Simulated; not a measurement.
# Al: what the fields show

Input

```
crystal:
  lattice:
    - [-0.0404961, 2.024805, 2.024805]
    - [2.024805, -0.0404961, 2.024805]
    - [1.9843089, 1.9843089, 0.0]
  atoms:
    - { symbol: Al, position: [0.0, 0.0, 0.0] }
hamiltonian:
  xc: pbe
  pseudopotentials: { kind: paw }
kpoints:
  mp_grid: { grid: [10, 10, 10] }
scf:
  occupations: { method: fermi_dirac, width: 0.05 }
output:
  forces: true
  stress: true
  eigenvalues: true
  write_density: true
  write_potential: true
  elf: true
  volumetric_format: npy
```

Run with:

```sh
dft run input.yaml --threads 2 --pin off --max-ram 5632MiB --backend cpu --events-out ev --progress --plain --runs-dir out
```

Below, planes, directions and counts refer to the conventional cell (a = 2.81 Å, b = 2.92 Å, c = 4.05 Å, α = 90.00°, β = 90.00°, γ = 90.00°).

Space group Immm.

All numbers below come from an electronic-structure code, Kohn-Sham DFT of a periodic cell, PBE, built-in PAW.

In a PAW calculation such maps are meaningful between the atoms, not at the nuclei.

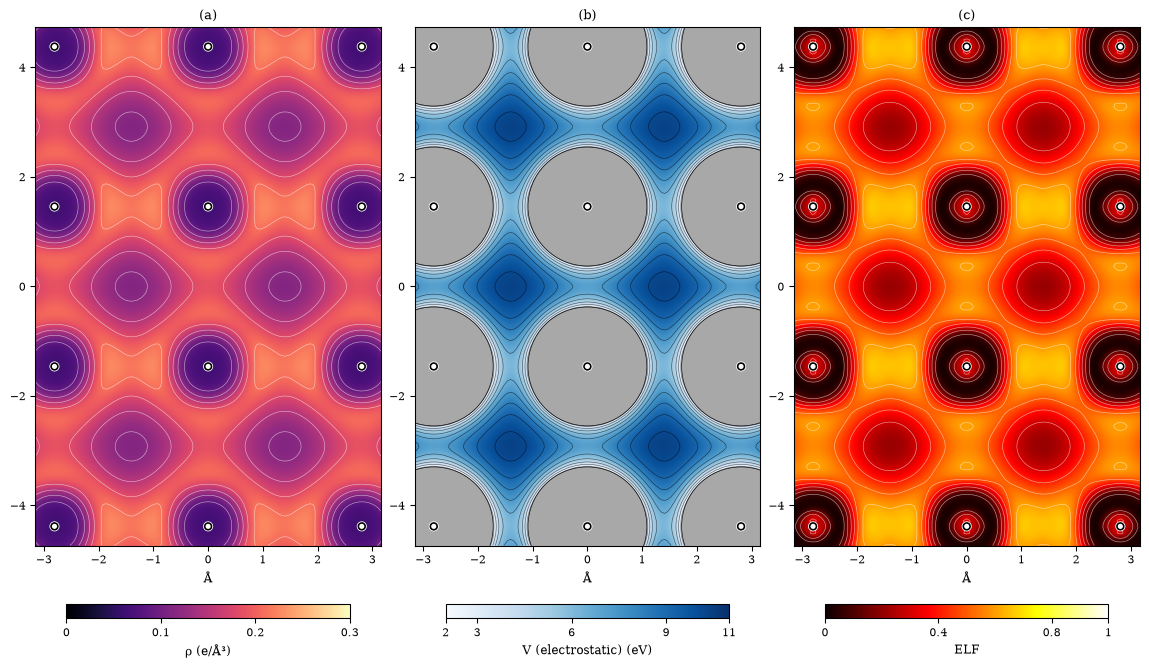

Figure 1. (a) valence electron density; (b) electrostatic potential energy of an electron; (c) electron localisation function on the (001) plane of the conventional cell. Circles mark the nuclei in the plane (Al). Grey discs cover the atomic cores in the potential map.

**Read the bonding off the picture.**

Atoms in the plane: Al. Al–Al (2.81 Å): ρ is about 0.22 e/Å³ halfway; the ELF peaks at about 0.65 between the atoms. Al–Al (2.92 Å): ρ is about 0.19 e/Å³ halfway; the ELF peaks at about 0.60 between the atoms. Between the atoms the lowest density in this plane is 0.11 e/Å³. Outside the cores the potential energy rises away from the atoms and is highest about 2.0 Å from the nearest atoms; its zero is arbitrary.

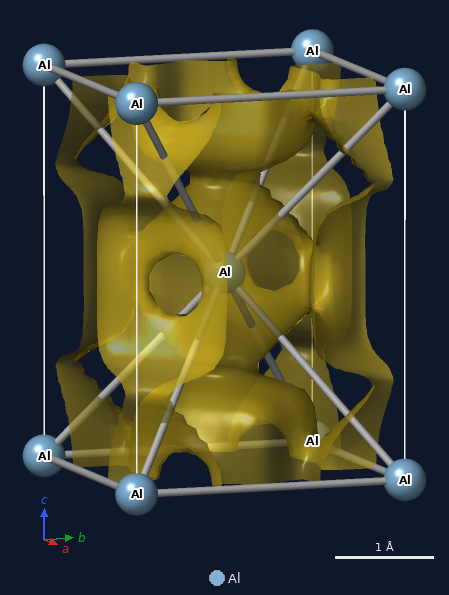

Figure 2. Isosurface of the ELF at 0.55 (yellow), seen at an oblique angle. Core shells and regions of very low density are left out. Sticks mark near contacts.

**Describe the localisation domains.**

The ELF exceeds this value in one network that runs through the whole crystal, counted in one cell of 2 atoms. Any copies at cell faces, edges or corners count once. There are no localised bonds or lone pairs at this value.


 Al–Al (2.86 Å): the ELF peaks at about 0.65 between the atoms.

**Metal or insulator at this level of theory?**

It has no gap at the Fermi level at this level of theory.

Run time: the PBE single point behind this took 0.91 s (wall time) on 2 threads of Arm Neoverse V1, with a peak memory of 0.26 GiB. The host was shared, so the time is rough. The program was a development build.
